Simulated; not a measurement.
## Electronic structure of TiAl$_{3}$ in real space

```
Ti Al
1.0
     3.84535   -3.84535    0.00000
     0.00000    0.00000    8.62281
    -3.84535   -3.84535    0.00000
Ti Al
4 12
Direct
  0.00000 0.00000 0.99202
  0.50000 0.50000 0.99202
  0.50000 0.00000 0.49202
  0.00000 0.50000 0.49202
  0.50000 0.00000 0.99208
  0.00000 0.50000 0.99208
  0.00000 0.00000 0.49208
  0.50000 0.50000 0.49208
  0.75000 0.25000 0.76103
  0.25000 0.75000 0.76103
  0.25000 0.25000 0.26103
  0.75000 0.75000 0.26103
  0.25000 0.25000 0.76103
  0.75000 0.75000 0.76103
  0.75000 0.25000 0.26103
  0.25000 0.75000 0.26103
```

Space group Fmm2; a cell that goes back to a database of computed crystals (as listed there, or changed since), not necessarily the ambient phase; not relaxed (largest force 0.4 eV/Å); computed without spin polarisation.

All numbers below come from an electronic-structure code, DFT PBE, scalar-relativistic, plane waves, PAW.

The density is the valence pseudo-density of a PAW calculation; it isn't the true density close to the nuclei.

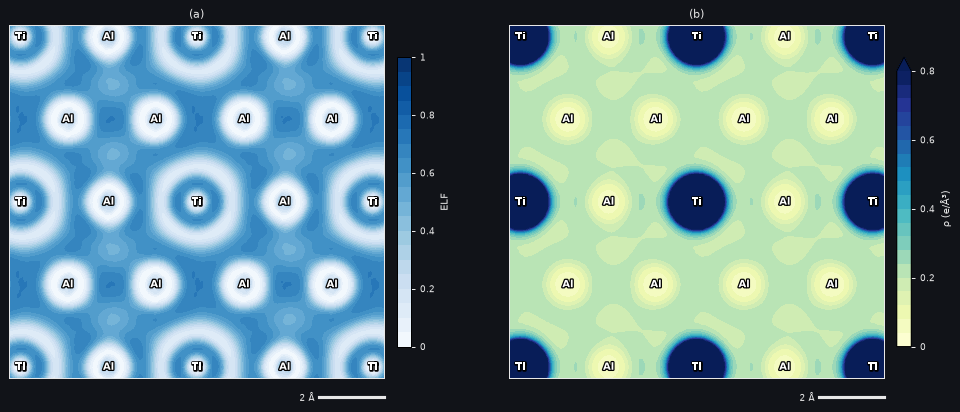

Figure 1. (a) electron localisation function; (b) valence electron density on the (11̄0) plane of the conventional cell.

What does the map show?

- Atoms in the plane: Ti and Al.
- Ti–Al (2.72 Å): the density is about 0.22 e/Å³ at the midpoint; the ELF is about 0.35 at the midpoint.
- Al–Al (2.72 Å): ρ is about 0.23 e/Å³ halfway; the ELF peaks at about 0.70 between the atoms.
- Ti–Al (2.84 Å): ρ at the midpoint is about 0.21 e/Å³; the ELF is about 0.40 at the midpoint.
- Al–Al (2.84 Å): ρ is about 0.21 e/Å³ halfway; the ELF peaks at about 0.65 between the atoms.
- Al–Al (2.94 Å): the density is about 0.19 e/Å³ at the midpoint; the ELF peaks at about 0.60 between the atoms.
- Between the atoms the lowest density in this plane is 0.18 e/Å³.
- The features right at Ti lie inside the PAW spheres, where the map follows smoothed inner orbitals and isn't to be read closely.

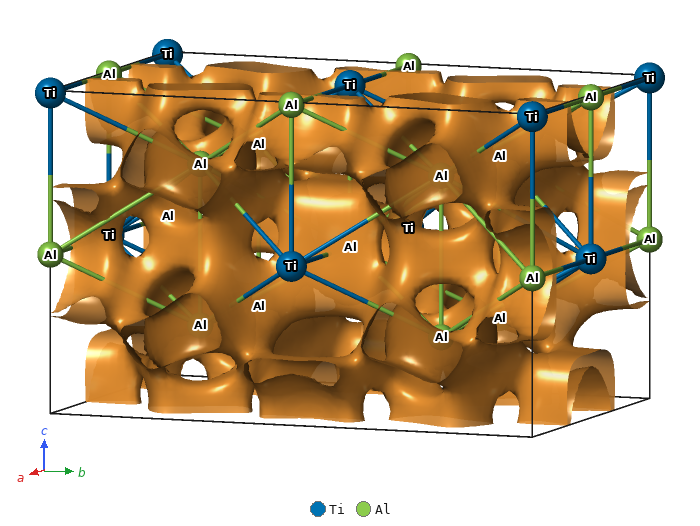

Figure 2. Isosurface of the ELF at 0.6 (orange), seen slightly off an axis. Only the valence region is drawn (cores and ρ < 0.01 e/Å³ removed). Sticks mark near contacts.

What do the ELF domains correspond to?

At this value the surface marks out one network that runs through the whole crystal, counted in one cell of 16 atoms. Regions shared between cells count once.

Does the calculation give a band gap?

It is gapless in this calculation (a metal or semimetal).

The PBE single point behind this (4 atoms in its input) took 53 s of wall time on 2 threads of Arm Neoverse V1, with a peak memory of 1.1 GiB. Launch command: `dft run input.yaml --threads 2 --pin off --max-ram 5120MiB --backend cpu --events-out ev --progress --plain --runs-dir out`. The host was shared, and the program was a development build.
